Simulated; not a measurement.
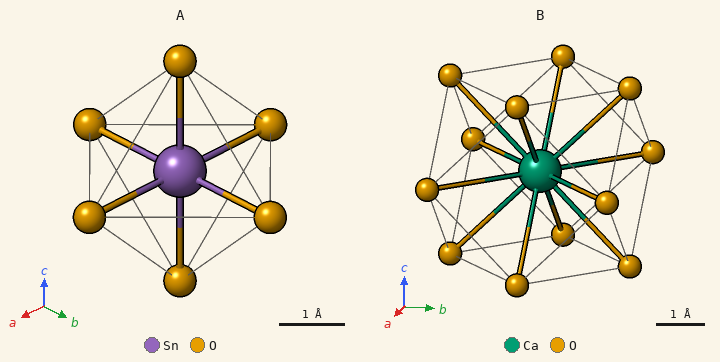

Coordination polyhedra in CaSnO3 (Pm-3m). Shape measures S are computed against regular polyhedra or, for capped shapes, the nearer of the equal-edge and equal-bond forms. Origin: a calculation's input that goes back to an entry of the Crystallography Open Database (an earlier step may have relaxed or displaced it).

Name each polyhedron.

Answer. A. SnO6: an essentially ideal octahedron (coordination number 6, S = 0.00; next best trigonal prism, S = 16.7); mean bond 1.97 Å.
B. CaO12: an essentially ideal cuboctahedron (coordination number 12, S = 0.00; next best icosahedron, S = 5.3); mean bond 2.79 Å.

Cost: the LDA single point behind this (5 atoms in its input) took 1.6 s of wall time on one thread (processor not recorded). The program was a development build.
